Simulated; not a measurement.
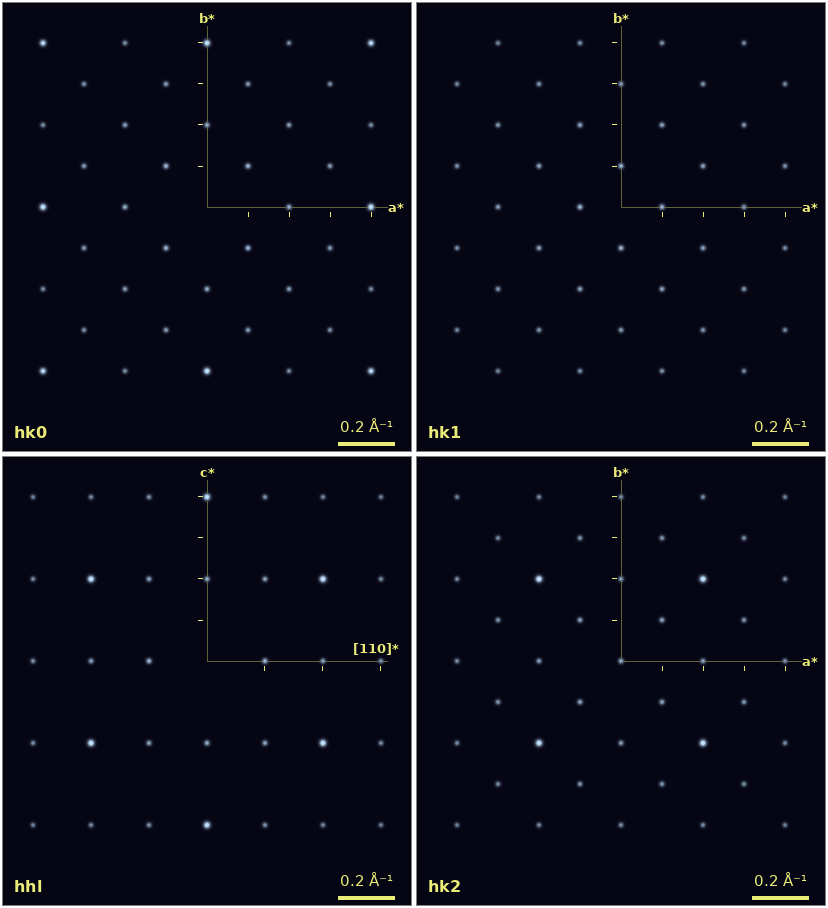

Simulated precession-type sections (X-rays; kinematic intensities, B = 0.5 Å²). The ticks mark integer indices of the conventional cell.

The compound is Si. Structure: the geometry relaxed with DFT PBE, scalar-relativistic, plane waves, PAW.

Question: Read the reciprocal cell and give the direct cell.

Answer: a* = 0.149, b* = 0.149, c* = 0.149 Å⁻¹; the cell is cubic with a = 6.73 Å.

Question: List the systematic absences.

Answer: Reflections are present only under these conditions. hkl: h + k + l = 2n; hk0: h + k = 2n; hhl: l = 2n; h00: h = 2n. The lattice is body-centred (I).

Question: Which space groups fit?

Answer: The intensities have Laue symmetry m-3m (the hk0 layer shows 4mm, hk1 shows 4mm). With these conditions the candidates are I432 (No. 211), I-43m (No. 217), Im-3m (No. 229). Diffraction geometry alone does not choose among them; the structure has Im-3m.

Time and hardware: the PBE cell relaxation behind this (6 atoms in its input) took 7.4 s of wall time on one thread (processor not recorded). The program was a development build.
